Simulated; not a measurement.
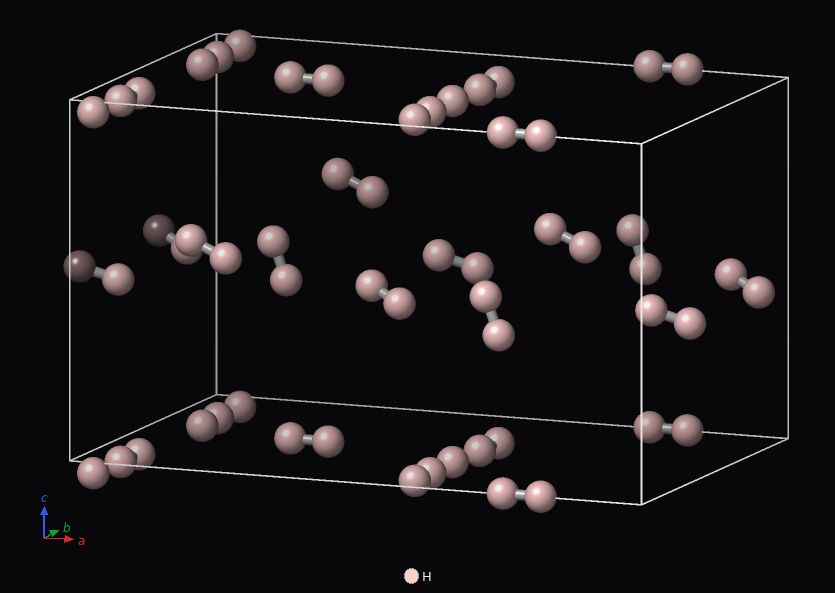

Crystal structure, ball-and-stick style, seen slightly off an axis. The conventional unit cell is drawn as a box. Periodic images bonded to atoms of the box are shown as well, in fainter colours.

Cell dimensions are a = 11.40 Å, b = 7.09 Å, c = 6.78 Å, α = 90.00°, β = 90.00°, γ = 90.00°.

Pairs joined by sticks: H–H up to 0.85 Å (cut-off distances).

The composition is H.

To which lattice type does it belong?

Base-centred monoclinic.

State the coordination numbers.

As the bonds are drawn, the neighbour counts come to H 0 to 1 (mean 0.9).

The structure was taken from a structure listed in the Materials Project. Later steps of the study changed the cell or its atoms. The atoms were relaxed in a fixed cell with DFT PBE, scalar-relativistic, plane waves, PAW.

Timing: the PBE relaxation behind this (15 atoms in its input) took 53 s on 4 threads of AMD EPYC 9R45 (Zen 5), with a peak memory of 0.63 GiB. The host was shared, so the time is rough. The program was a development build.
